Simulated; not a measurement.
System: SrHfO₃, space group Pm-3m (No. 221).

Input of the run:
```
crystal:
  lattice:
    - [4.1058083978, 0.0, 0.0]
    - [0.0, 4.1058083978, 0.0]
    - [0.0, 0.0, 4.1058083978]
  atoms:
    - { symbol: Sr, position: [0.5, 0.5, 0.5] }
    - { symbol: Hf, position: [0.0, 0.0, 0.0] }
    - { symbol: O, position: [0.5, 0.0, 0.0] }
    - { symbol: O, position: [0.0, 0.5, 0.0] }
    - { symbol: O, position: [0.0, 0.0, 0.5] }
kpoints:
  mp_grid: { grid: [6, 6, 6] }
hamiltonian:
  xc: pbesol
scf:
  occupations: { method: fixed }
phonons:
  method: dfpt
  dielectric: true
  qpoints: [[0, 0, 0]]
  rigid_motions: translations
```

Command:
```bash
dft run input.yaml --threads 2 --pin off --max-ram 29491MiB --backend cpu --events-out ev --progress --plain --runs-dir out
```

Calculation: Born effective charges by linear response at the zone centre, in units of the proton charge, Cartesian axes of the given cell; DFT, PBEsol, plane waves, PAW. Level: PBEsol, no spin polarisation.

- periodic directions: 3
- potentials: PAW
- wave cutoff: 420 eV
- k mesh: 6×6×6

What does the calculation give for the mean Born effective charge of each atom? The cases: Sr; Hf; O 1; O 2; O 3.

The largest in size is that of Hf, 5.76 e, and the charges add up to 0.00 e. O 1, O 2 and O 3 are equally anisotropic; for O 1: its diagonal components run from −4.63 to −1.86 e.

| atom | mean Born effective charge (e) | Born charge xx (e) | Born charge zz (e) |
| --- | --- | --- | --- |
| Sr | 2.59 | 2.587 | 2.587 |
| Hf | 5.76 | 5.760 | 5.760 |
| O 1 | −2.78 | −4.633 | −1.857 |
| O 2 | −2.78 | −1.857 | −1.857 |
| O 3 | −2.78 | −1.857 | −4.633 |

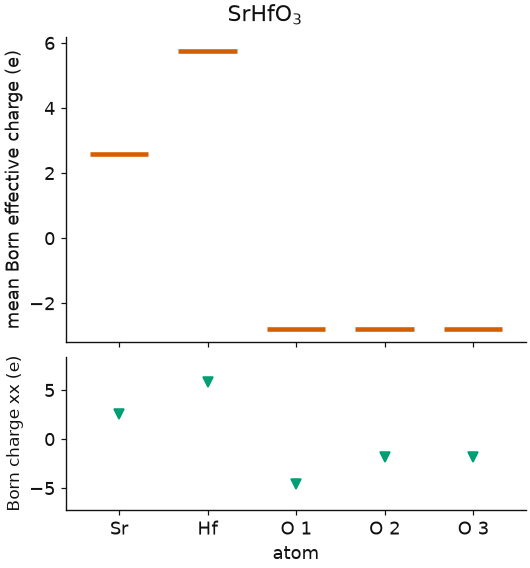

Cost: the PBEsol phonon run behind this took 74 s (wall time) on 2 threads (processor not recorded). The program was a development build.
